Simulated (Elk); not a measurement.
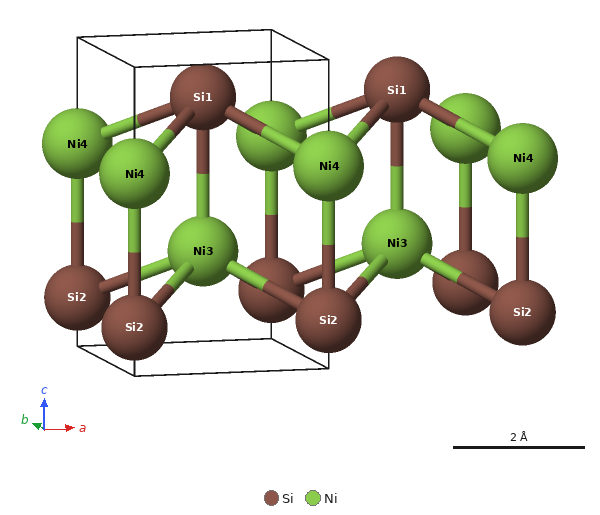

The structure (ball-and-stick view of the cell of the calculation, repeated 2 × 1 × 1, seen slightly off an axis; atoms are numbered from 1 in the order of the input). Near neighbours in the crystal (not all of them lie inside the picture): Si has 6 Ni at 2.39 to 2.44 Å; Ni has 6 Si at 2.39 to 2.44 Å.

**Run report: NiSi, single-point calculation (part 1 of 2)**

NiSi (4 atoms in the cell), computed with DFT, PBE, all-electron APW+lo, Dirac cores, scalar-relativistic bands (Elk 11.2.3 (patched build)).

The structure derives from an entry of the Crystallography Open Database. Its volume is 1.06 times that of the source entry. The run did not end well. It belongs to a series of runs on one base structure; here: volume scaled by 1.06.

**Input file (elk.in)**
```
tasks
  0
  110
  115
  21

xctype
  20

rgkmax
  8.0

gmaxvr
  16.0

lmaxapw
  10

lmaxo
  7

lmaxi
  3

nrmtscf
  2.0

nempty
  8

epspot
  1e-06

epsengy
  1e-05

maxscl
  120

hmaxvr
  6.0

lradstp
  4

swidth
  0.002

reducebf
  0.5

spinpol
  .true.

tforce
  .true.

sppath
  './'

avec
  5.83165808545 0.00000000000 0.00000000000
  0.00000000000 6.30734375070 0.00000000000
  0.00000000000 0.00000000000 9.05159223408

atoms
  2
  'Si.in'
  2
  0.500000000000 0.500000000000 0.842300000000   0.000 0.000 0.000
  0.000000000000 0.000000000000 0.157700000000   0.000 0.000 0.000
  'Ni.in'
  2
  0.500000000000 0.500000000000 0.344220000000   0.000 0.000 -0.500
  0.000000000000 0.000000000000 0.655780000000   0.000 0.000 -0.500

ngridk
  10 9 6

plot1d
  9 40
  0.0000000000 0.0000000000 0.0000000000
  0.5000000000 0.0000000000 0.0000000000
  0.5000000000 0.5000000000 0.0000000000
  0.0000000000 0.5000000000 0.0000000000
  0.0000000000 0.0000000000 0.0000000000
  0.0000000000 0.0000000000 0.5000000000
  0.5000000000 0.0000000000 0.5000000000
  0.5000000000 0.5000000000 0.5000000000
  0.0000000000 0.5000000000 0.5000000000
```

**Species file Si.in**
```
 'Si'                                       : spsymb
 'silicon'                                  : spname
  -14.0000                                  : spzn
   51196.73458                              : spmass
  0.534522E-06    1.9400    46.0261    400    : rminsp, rmt, rmaxsp, nrmt
   7                                        : nstsp
   1   0   1   2.00000  T                   : nsp, lsp, ksp, occsp, spcore
   2   0   1   2.00000  T
   2   1   1   2.00000  T
   2   1   2   4.00000  T
   3   0   1   2.00000  F
   3   1   1   1.00000  F
   3   1   2   1.00000  F
   1                                        : apword
    0.1500   0  F                           : apwe0, apwdm, apwve
   0                                        : nlx
  3    : nlorb
   0   2                                    : lorbl, lorbord
    0.1500   0  F                           : lorbe0, lorbdm, lorbve
    0.1500   1  F
   1   2                                    : lorbl, lorbord
    0.1500   0  F                           : lorbe0, lorbdm, lorbve
    0.1500   1  F
   2   2
    0.3000   0  F
    0.3000   1  F
```

**Species file Ni.in**
```
 'Ni'                                       : spsymb
 'nickel'                                   : spname
  -28.0000                                  : spzn
   106991.5231                              : spmass
  0.377964E-06    2.1200    41.5377    500    : rminsp, rmt, rmaxsp, nrmt
  10                                        : nstsp
   1   0   1   2.00000  T                   : nsp, lsp, ksp, occsp, spcore
   2   0   1   2.00000  T
   2   1   1   2.00000  T
   2   1   2   4.00000  T
   3   0   1   2.00000  T
   3   1   1   2.00000  F
   3   1   2   4.00000  F
   3   2   2   4.00000  F
   3   2   3   4.00000  F
   4   0   1   2.00000  F
   1                                        : apword
    0.1500   0  F                           : apwe0, apwdm, apwve
   0                                        : nlx
   5                                        : nlorb
   0   2                                    : lorbl, lorbord
    0.1500   0  F                           : lorbe0, lorbdm, lorbve
    0.1500   1  F
   1   2                                    : lorbl, lorbord
    0.1500   0  F                           : lorbe0, lorbdm, lorbve
    0.1500   1  F
   2   2                                    : lorbl, lorbord
    0.1500   0  F                           : lorbe0, lorbdm, lorbve
    0.1500   1  F
   1   2                                    : lorbl, lorbord
    0.1500   0  F                           : lorbe0, lorbdm, lorbve
   -2.5905   0  T
   2   2                                    : lorbl, lorbord
    0.1500   0  F                           : lorbe0, lorbdm, lorbve
   -0.3317   0  T
```

Hardware: 1 thread of Intel Xeon @ 2.90GHz (Ice Lake), 64 GiB of memory available, shared host.

Run as:
```bash
OMP_NUM_THREADS=1 elk
```

**INFO.OUT (set-up, first and last loops)**
```
┌─────────────────────────┐
│ Elk code version 11.2.3 │
└─────────────────────────┘

All units are atomic (Hartree, Bohr, etc.)

┌─────────────────────────────────────────────────┐
│ Ground-state run starting from atomic densities │
└─────────────────────────────────────────────────┘

Lattice vectors :
   5.831658085       0.000000000       0.000000000
   0.000000000       6.307343751       0.000000000
   0.000000000       0.000000000       9.051592234

Reciprocal lattice vectors :
   1.077426902       0.000000000       0.000000000
   0.000000000      0.9961697912       0.000000000
   0.000000000       0.000000000      0.6941524921

Unit cell volume      :    332.9381292
Brillouin zone volume :   0.7450339618

Muffin-tin inner radius fraction :   0.1000000000E-01

Nuclei treated as point charges

Species : 1 (Si)
 parameters loaded from : Si.in
 name : silicon
 nuclear charge    :   -14.00000000
 electronic charge :    14.00000000
 atomic mass :    51196.73458
 muffin-tin radius :    1.940000000
 number of radial points in muffin-tin :    797
 inner part over the whole radius :   0.9244296313E-02
 number on inner part of muffin-tin    :    561
 approximate nuclear radius :   0.5963282101E-04
 number of mesh points to nuclear radius :    273
 atomic positions (lattice), magnetic fields (Cartesian) :
  1 :   0.25000000  0.25000000  0.34230000    0.00000000  0.00000000  0.00000000
  2 :  -0.25000000 -0.25000000 -0.34230000    0.00000000  0.00000000  0.00000000

Species : 2 (Ni)
 parameters loaded from : Ni.in
 name : nickel
 nuclear charge    :   -28.00000000
 electronic charge :    28.00000000
 atomic mass :    106991.5231
 muffin-tin radius :    2.120000000
 number of radial points in muffin-tin :    997
 inner part over the whole radius :   0.9767494004E-02
 number on inner part of muffin-tin    :    713
 approximate nuclear radius :   0.7325707712E-04
 number of mesh points to nuclear radius :    367
 atomic positions (lattice), magnetic fields (Cartesian) :
  1 :   0.25000000  0.25000000 -0.15578000    0.00000000  0.00000000 -0.50000000
  2 :  -0.25000000 -0.25000000  0.15578000    0.00000000  0.00000000 -0.50000000

Total number of atoms per unit cell :    4
Total muffin-tin volume :    140.9905900
 ratio of muffin-tin to unit cell volume :   0.4234738459

Spin treatment :
 spin-polarised
 global magnetic field (Cartesian) :    0.000000000       0.000000000       0.000000000
 collinear magnetisation in z-direction

Number of Bravais lattice symmetries :    8
Number of crystal symmetries         :    8
Crystal has inversion symmetry
Real symmetric eigensolver will be used

k-point grid :     10     9     6
k-point offset :    0.000000000       0.000000000       0.000000000
k-point set is reduced with full crystal symmetry group
Total number of k-points :      120

Muffin-tin radius times maximum |G+k| :    8.000000000
 using average radius
Maximum |G+k| for APW functions       :    3.940886700
Maximum (1/2)|G+k|²                   :    7.765293989
Maximum |G| for potential and density :    16.00000000
Constant for pseudocharge density :    8
 order of it for each species :   15  15
 order of it for pair densities of each species (exact exchange by exxq0 0: 16) :   12  14
Radial integration step length :    4

G-vector grid sizes :     30    35    48
Number of G-vectors :    23047

Maximum angular momentum used for
 APW functions            :   10
 outer part of muffin-tin :    7
 inner part of muffin-tin :    3

Total nuclear charge    :   -84.00000000
Total core charge       :    44.00000000
Total valence charge    :    40.00000000
Total excess charge     :    0.000000000
Total electronic charge :    84.00000000

Effective Wigner radius, rₛ :   0.9817446573

Number of empty states         :     32
Total number of valence states :    106
Total number of core states    :     44

Third-order local-orbitals added for an l without core states : T
Total number of local-orbitals :     72

Exchange-correlation functional :     20     0     0
 Perdew-Burke-Ernzerhof, Phys. Rev. Lett. 77, 3865 (1996)
 gradient requirement :    1
 generalised gradient approximation (GGA)

Smearing type :    3
 Fermi-Dirac
Smearing width :   0.2000000000E-02
Effective electronic temperature (K) :    631.5500496

Mixing type :    3
 Broyden mixing, J. Phys. A: Math. Gen. 17, L317 (1984)

Kohn-Sham potential initialised from atomic data

┌──────────────────────────────┐
│ Self-consistent loop started │
└──────────────────────────────┘

┌─────────────────┐
│ Loop number : 1 │
└─────────────────┘

Energies :
 Fermi                       :     0.25921888112813
 sum of occupied eigenvalues :     -2065.0849388487
 electron kinetic            :      3675.1770359330
 core electron kinetic       :      3344.0751535244
 Coulomb                     :     -7128.1630643368
 Coulomb potential           :     -5504.0891107915
 nuclear-nuclear             :     -610.59780246861
 electron-nuclear            :     -7548.6929513837
 Hartree                     :      1031.1276895156
 Madelung                    :     -4376.1185089410
 xc potential                :     -236.08155563555
 xc effective B-field        :    -0.24737837523909E-01
 external B-field            :      0.0000000000000
 exchange                    :     -165.66715535011
 correlation                 :     -3.8288807515842
 electron entropic           :    -0.51763400845735E-03
 total energy                :     -3622.4825821395
 (external B-field energy excluded from total)

Density of states at Fermi energy :    38.71335512
 (states/Hartree/unit cell)

Estimated indirect band gap :   0.4416122923E-03
 from k-point 113 to k-point 119
Estimated direct band gap   :   0.8922270717E-03
 at k-point 113

Charges :
 core                        :    44.00000000
 valence                     :    40.00000000
 interstitial                :    7.233460028
 muffin-tins (core leakage)
  species : 1 (Si)
   atom 1                    :    11.44493458     (  0.5194363303E-02)
   atom 2                    :    11.44493458     (  0.5194363303E-02)
  species : 2 (Ni)
   atom 1                    :    26.93833541     (  0.1219528794E-02)
   atom 2                    :    26.93833541     (  0.1219528794E-02)
 total in muffin-tins        :    76.76653997
 total calculated charge     :    83.98703210
 total charge                :    84.00000000
 error                       :   0.1296790204E-01

Moments :
 interstitial                :  -0.3531915766
 muffin-tins
  species : 1 (Si)
   atom 1                    :  -0.6061990857E-01
   atom 2                    :  -0.6061990857E-01
  species : 2 (Ni)
   atom 1                    :   0.6597894665
   atom 2                    :   0.6597894665
 total in muffin-tins        :    1.198339116
 total moment                :   0.8451475393

┌─────────────────┐
│ Loop number : 2 │
└─────────────────┘

Energies :
 Fermi                       :     0.26074411553752
 sum of occupied eigenvalues :     -2064.9349251990
 electron kinetic            :      3676.8445696908
 core electron kinetic       :      3345.2435455869
 Coulomb                     :     -7127.8484364312
 Coulomb potential           :     -5504.4293999082
 nuclear-nuclear             :     -610.59780246861
 electron-nuclear            :     -7547.7200076609
 Hartree                     :      1030.4693736984
 Madelung                    :     -4375.6337364770
 xc potential                :     -237.27502317823
 xc effective B-field        :    -0.24903098030373E-01
 external B-field            :      0.0000000000000
 exchange                    :     -165.63360354628
 correlation                 :     -3.8286421953427
 electron entropic           :    -0.53220004046319E-03
 total energy                :     -3620.4666446820
 (external B-field energy excluded from total)

Density of states at Fermi energy :    39.88338389
 (states/Hartree/unit cell)
```

The Elk run behind this (4 atoms in its input) was stopped at its time limit after 3.6 min of wall time on one thread of Intel Xeon Platinum 8375C (Ice Lake). The machine was shared, so the time is rough.
